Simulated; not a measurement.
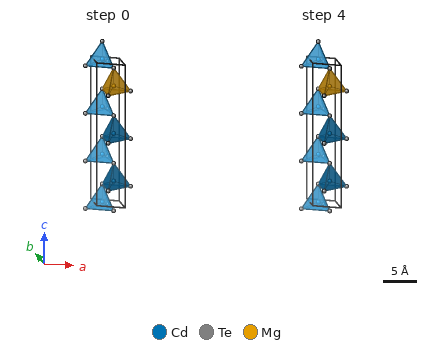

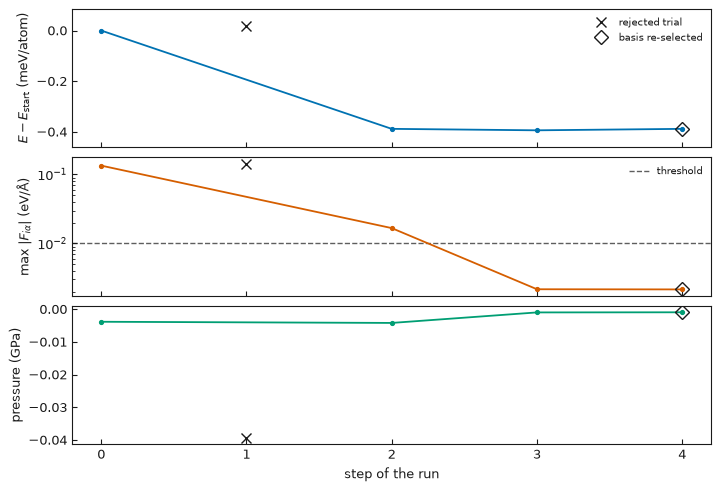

First and last geometry of a relaxation of a crystal of MgCd₅Te₆ (set up in P3m1), with the history of the run. The picture is a polyhedral view of the cell of the calculation, seen slightly off an axis.

Case: superlattice of 5 and 1 planes along [0 0 1].

The calculation used DFT PBEsol, scalar-relativistic, plane waves, PAW. (plane-wave cutoff 420 eV; k-point mesh 6 × 6 × 2; occupations gaussian; smearing width 0.02 eV; no spin polarisation; cell and atoms relaxed; force threshold 0.01 eV/Å; at most 45 steps)

What do the curves and the structures tell?

Answer. It converged. After 2 accepted moves (4 points after the start) the energy has fallen by 0.4 meV per atom. Largest force component: 0.13 eV/Å at the start, 0.0022 eV/Å at the end. The pressure goes from 0.00 to 0.00 GPa. The line search rejected the trial step at point 1 of the run, counted from 0. The SCF was repeated once at an unchanged geometry on a basis and grid sized afresh for the cell, which shifted the energy by less than 0.05 meV per atom at most. The atom that moves furthest relative to the cell is a Te atom (0.034 Å along +c). By element the largest moves are Te 0.034 Å, Cd 0.027 Å, Mg 0.022 Å. The volume changes by −0.1 %, with a = b 4.578 → 4.581 Å (+0.1 %), c 22.527 → 22.485 Å (−0.2 %). Near-neighbour distances that change, for instance: Mg–Te 2.806 → 2.789 Å, Cd–Te 2.806 → 2.812 Å. The space group stays P3m1 (No. 156).

```
step  E − E(0), meV/atom  largest force component, eV/Å  pressure, GPa  volume, Å³/atom                      note
   0                0.00                         0.1344           0.00           34.076                          
   1                0.02                         0.1435          -0.04           34.070                  rejected
   2               -0.39                         0.0167           0.00           34.060                          
   3               -0.39                         0.0022           0.00           34.056                          
   4               -0.39                         0.0022           0.00           34.056  same geometry, new basis
```

Time and hardware: the PBEsol cell relaxation behind this (12 atoms in its input) took 3 min (wall time) on 2 threads of Arm Neoverse V2, with a peak memory of 1.1 GiB. Launch command: `dft run input.yaml --threads 2 --pin off --max-ram 5120MiB --backend cpu --events-out ev --progress --plain --runs-dir out`. The host was shared, so the time is rough. The program was a development build.
